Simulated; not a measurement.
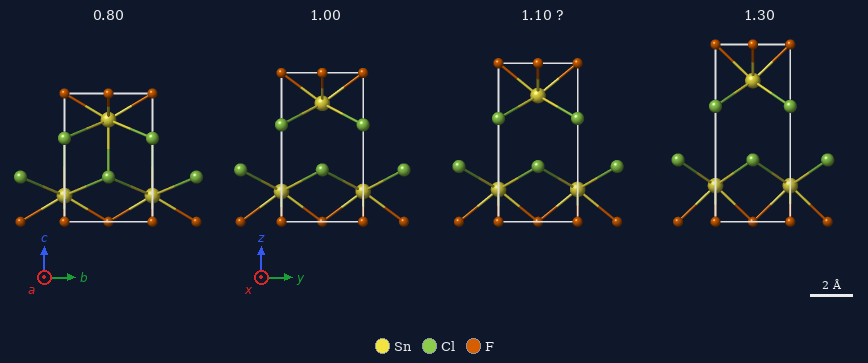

Energy scan for solid SnClF (P4/nmm), in which the ratio of the cell's length along z to its lengths across, counted as 1 for the reference, is changed at fixed volume (a c/a path), with the atoms kept at their fractional coordinates. x, y and z are the Cartesian axes of the input. Style: ball-and-stick. Shown: the cell of the calculation, along the a axis.

Theory: DFT PBEsol, scalar-relativistic, plane waves, PAW. Settings: plane-wave cutoff 420 eV; k-point mesh 8 × 8 × 4; occupations gaussian; smearing width 0.05 eV; no spin polarisation. Energies (free energies at the smearing named) are counted from the relaxed crystal.

```tsv
axial ratio over its reference value	energy change (meV/atom)
0.80	56.5
0.85	31.4
0.92	9.0
0.96	2.2
1.00	0.0
1.05	3.6
1.10	?
1.20	57.4
1.30	127.3
```

**Estimate the missing energy from the other rows, and compare with the calculation.**

A straight line between the two neighbours gives 21.5 meV/atom. A cubic through the four nearest rows (1.00, 1.05, 1.20, 1.30) gives, with Lagrange weights, (−0.3333)(0.0) + (1.0667)(3.6) + (0.3333)(57.4) + (−0.0667)(127.3) = 14.5 meV/atom. The calculation gives 14.4 meV/atom, so the cubic is 0.1 meV/atom too high and the straight line 7.1 meV/atom too high, as the curve bends upwards here.

The whole profile:

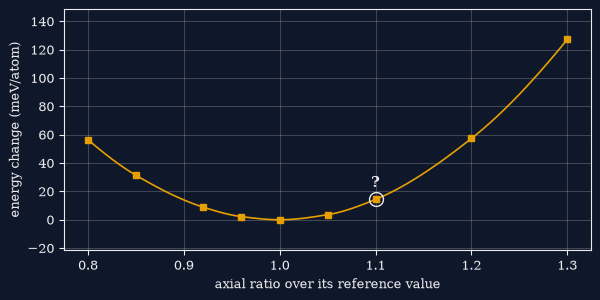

Cost: 9 of the runs behind this (PBEsol single point; inputs of 6 atoms) needed 19 to 25 s of wall time each (median 20 s), on one thread of Intel Xeon at 2.5 GHz (Skylake/Cascade Lake). Launch command: `dft run input.yaml --threads 1 --pin off --max-ram 2560MiB --backend cpu --events-out ev --progress --plain --runs-dir out`. The hosts were shared, and the program was a development build.
